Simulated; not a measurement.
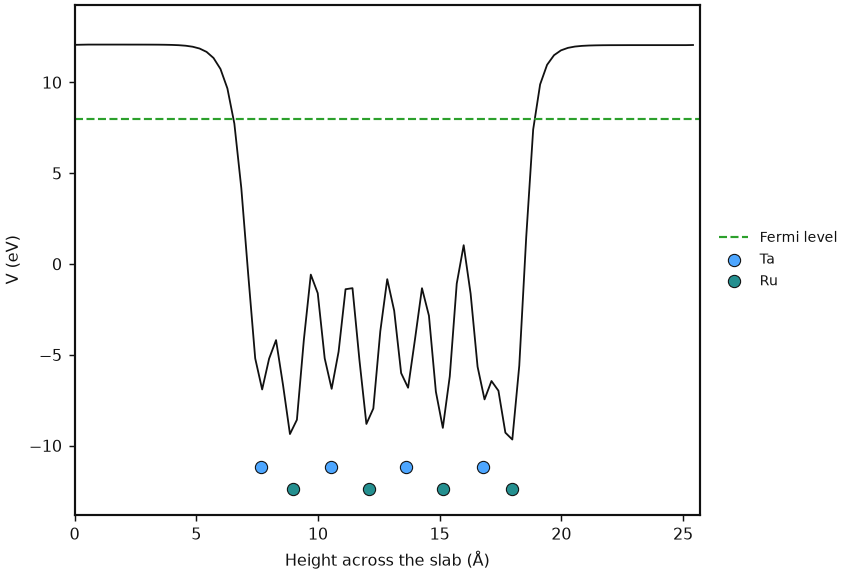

What does the plot show?

Plane-averaged electrostatic potential energy of an electron across the slab; circles at the bottom mark the heights of the atoms (positions after relaxation). System: a (100) slab cut from TaRu (P4/mmm), ended by Ru above and Ta below, 8 atoms in the cell. DFT PBE, scalar-relativistic, plane waves, PAW, no spin polarisation, 11×10×1 k mesh, 420 eV cutoff, Gaussian smearing of 0.1 eV.

The work function is 4.07 eV on the top face and 4.10 eV on the bottom face. The two vacuum levels nearly agree, so the slab has next to no dipole along its normal. The outermost atoms are 10.3 Å apart, which leaves 15.4 Å of vacuum in a cell 25.7 Å high.

Spin-orbit coupling is left out, which matters for Ta.

The PBE relaxation behind this (8 atoms in its input) took 7.3 min of wall time on one thread of Intel Xeon at 2.7 GHz, with a peak memory of 0.81 GiB. The host was shared, and the program was a development build.
